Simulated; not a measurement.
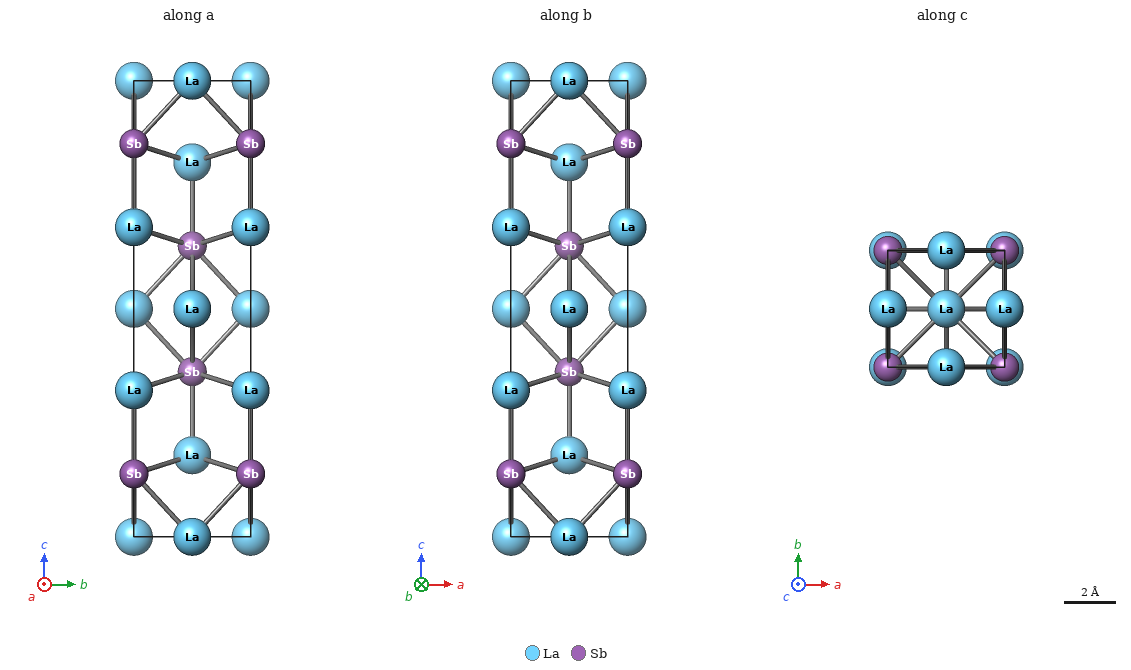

Structure drawing (ball-and-stick), viewed along the a axis, along the b axis and along the c axis. The lines enclose the conventional unit cell; boundary atoms appear with their images.

The bonds drawn are La–Sb up to 4.26 Å (cut-off distances).

The composition is La2Sb.

Which atoms are bonded to Sb?

Nine La at about 3.3 to 3.4 Å.

Does the bonding give isolated units, chains, sheets or a framework?

The bonds build a three-dimensional framework.

It goes back to a structure as deposited in the Crystallography Open Database. Earlier steps of the study may have refined or changed the cell and positions. An electronic-structure calculation with the program was run on it.

At this level of theory the cell isn't at rest (stretched, at -4 GPa), so its distances can differ from those at equilibrium, the more so the softer the solid.

A run of the LDA single point behind this (6 atoms in its input) needed 30 s (wall time) on 4 threads of AMD EPYC (Zen 3), with a peak memory of 0.85 GiB. The host was shared, so the time is rough. The program was a development build.
